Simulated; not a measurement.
System: Na₂S, space group Fm-3m (No. 225).

Structure:
```xyz
3
Lattice="0.0000 3.2840 3.2840 3.2840 0.0000 3.2840 3.2840 3.2840 0.0000" Properties=species:S:1:pos:R:3 pbc="T T T"
Na    1.6420    1.6420    1.6420
Na    4.9260    4.9260    4.9260
S     0.0000    0.0000    0.0000
```

One of the inputs:
```
crystal:
  lattice:
    - [0.0, 3.2508318822, 3.2508318822]
    - [3.2508318822, 0.0, 3.2508318822]
    - [3.2508318822, 3.2508318822, 0.0]
  atoms:
    - { symbol: Na, position: [0.25, 0.25, 0.25] }
    - { symbol: Na, position: [0.75, 0.75, 0.75] }
    - { symbol: S, position: [0.0, 0.0, 0.0] }
basis:
  ecutwfc: 420
kpoints:
  mp_grid: { grid: [8, 8, 8] }
hamiltonian:
  xc: pbe
scf:
  occupations: { method: gaussian, width: 0.02 }
output:
  forces: true
  stress: true
  eigenvalues: true
  write_density: true
  write_potential: true
  elf: true
  volumetric_format: npy
```

Command:
```bash
dft run input.yaml --threads 1 --pin off --max-ram 2560MiB --backend cpu --events-out ev --progress --plain --runs-dir out
```

Calculation: third-order Birch-Murnaghan fit to density functional energies at scaled volumes of the given relaxed cell, shape and atoms relaxed at each volume (as far as symmetry leaves them free); energies count from the fitted minimum; plane waves with PAW datasets, Γ-centred k mesh. Level: PBE, no spin polarisation.

```
       setting     value
   wave cutoff    420 eV
        k mesh     8×8×8
   occupations  Gaussian
smearing width   0.02 eV
```

What does the calculation give for the energy above the minimum against volume? The volume takes the values 20.778, 21.486, 22.195, 22.903, 23.611, 24.320, 25.028, 25.972 Å³/atom.

A third-order Birch–Murnaghan fit gives V0 = 23.61 Å³/atom, B0 = 28.1 GPa and B′ = 4.3. The energy above the minimum is 37.4 meV/atom at volume 20.778 Å³/atom and 17.5 meV/atom at 25.972 Å³/atom; the lowest computed point is at volume 23.611 Å³/atom (0.0 meV/atom), and no other minimum shows.

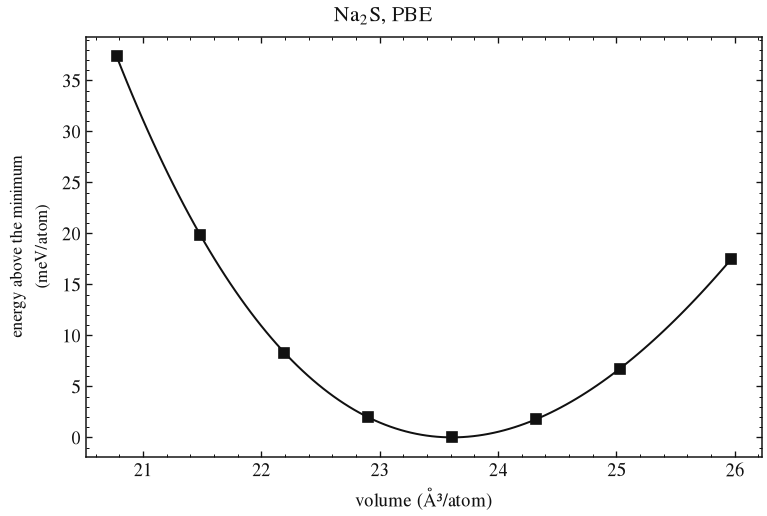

Wall time of the runs with 3 atoms in the input, where recorded: PBE single point (7 runs), 1.9 to 3 s each; PBE cell relaxation, 9.4 s. They ran on one thread of Arm Neoverse V1. Each time covers all that its run computed. The hosts were shared, and the program was a development build.
